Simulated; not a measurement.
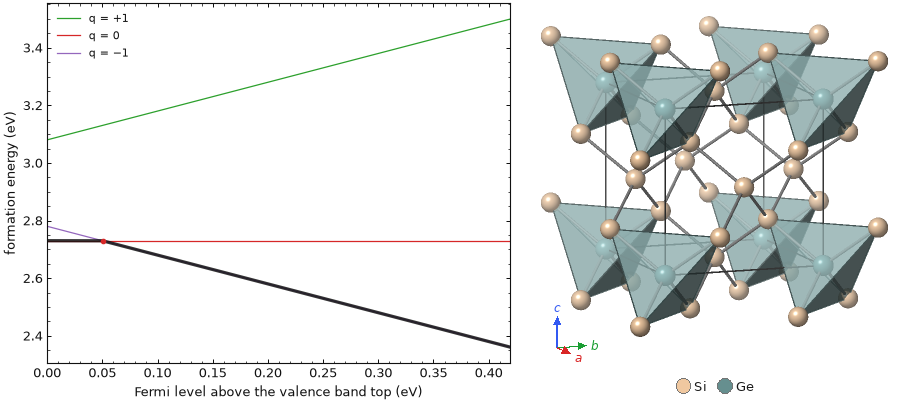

Calculation: charge states of a point defect in a periodic supercell, each relaxed, energies over the elements' standard states with the Fermi level at the host's valence band top, point-charge and potential alignment terms added, no band filling term, levels over that top; plane waves with PAW datasets; energies extrapolated to zero smearing. Level: PBE, allowed.

```json
{"setting": "host atoms in supercell", "value": "32"}
{"setting": "wave cutoff", "value": "420 eV"}
{"setting": "k mesh", "value": "3×3×3"}
{"setting": "occupations", "value": "Gaussian"}
{"setting": "smearing width", "value": "0.02 eV"}
{"setting": "k shift", "value": "(0, 0, 0) (mesh steps)"}
{"setting": "start displacement", "value": "0 Å"}
{"setting": "defect kind", "value": "substitution"}
{"setting": "removed element", "value": "Si"}
{"setting": "added element", "value": "V"}
{"setting": "defect place", "value": "(0.2529, 0.2529, 0.2529) (fraction of the host cell vector)"}
{"setting": "host gap", "value": "0.419 eV"}
{"setting": "static dielectric xx yy zz", "value": "(13.52, 13.52, 13.52)"}
```

Cell as given: a = 5.501 Å, b = 5.501 Å, c = 5.501 Å, α = 90.00°, β = 90.00°, γ = 90.00°; 8 atoms.

Formation energy of each charge state against the Fermi level for substitution (removed Si, added V) in Si₇Ge. The thick line follows the lowest charge state; the axis spans the host's computed gap. The cell is drawn beside the plot.

The stable charge changes at 0.05 eV (0/−1) above the valence band top. The lowest state is 0 at the valence band top, −1 at mid-gap and −1 at the conduction band bottom, 0.42 eV higher. With the Fermi level at mid-gap the formation energy is 2.6 eV against the elements' standard states.

Keep in mind: a crossing between the sampled k points may be missed; charged cell in a neutralising background; coarse k mesh; narrow smearing for a metal; odd k mesh can miss points on the zone edge; potential alignment in doubt; small supercell; starting moments lost; symmetry that the supercell leaves at the site kept.

Wall times with 32 atoms in the input: PBE single point, 4.3 s on 4 threads of AMD EPYC 9R45 (Zen 5); PBE relaxation (3 runs), 3.2 to 3.8 min each on 4 threads of Arm Neoverse V1. Launch command: `dft run input.yaml --threads 4 --pin off --max-ram 10240MiB --backend cpu --events-out ev --progress --plain --runs-dir out`. This isn't a like-for-like benchmark. The machines were shared with other jobs. The program was a development build.
